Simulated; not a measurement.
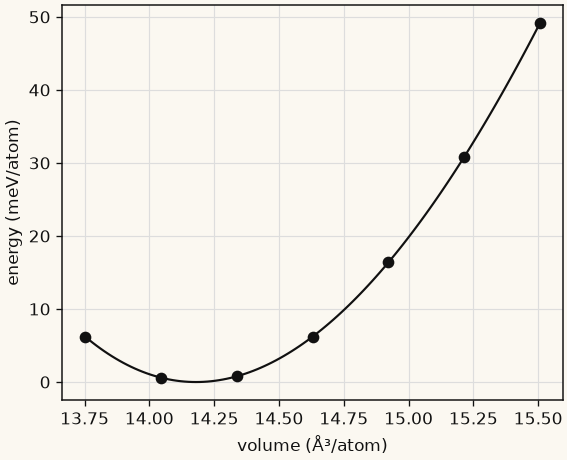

The plot gives the computed energy against volume for TiSi, space group Cmmm (No. 65).

Starting cell:
```
Ti Si
1.0
     1.81618   -2.11762    0.00000
     1.81618    2.11762    0.00000
     0.00000    0.00000    3.80393
Ti Si
1 1
Direct
  0.50000 0.50000 0.00000
  0.00000 0.00000 0.50000
```

Calculation: all-electron LAPW DFT, no spin polarisation; energies at scaled volumes of the given cell, shape and fractions fixed, counted from the fit's minimum, third-order Birch-Murnaghan fit. Level: PBEsol.

```csv
setting,value
k mesh,10×10×7
occupations,Fermi–Dirac
smearing width,0.05 eV
potentials,"all electron LAPW, scalar relativistic"
program settings,basis error eV/atom 0.0005
```

From this curve and the settings, what does the calculation give for the pressure at the same points?

The pressure falls from 4.75 GPa at volume 13.75 Å³/atom to −11.02 GPa at 15.51 Å³/atom, and changes sign near 14.18 Å³/atom.

```
volume (Å³/atom)  pressure (GPa)
           13.75            4.75
           14.04            1.44
           14.34           -1.58
           14.63           -4.32
           14.92           -6.79
           15.22           -9.02
           15.51          -11.02
```

Caveats: the atomic fractions, and in a volume scan the shape, are frozen while scaling, which makes layered, chain and framework solids too stiff.

The PBEsol equation of state behind this (2 atoms in its input) took 1.8 min of wall time on one thread of Arm Neoverse V2. The host was shared, and the program was a development build.
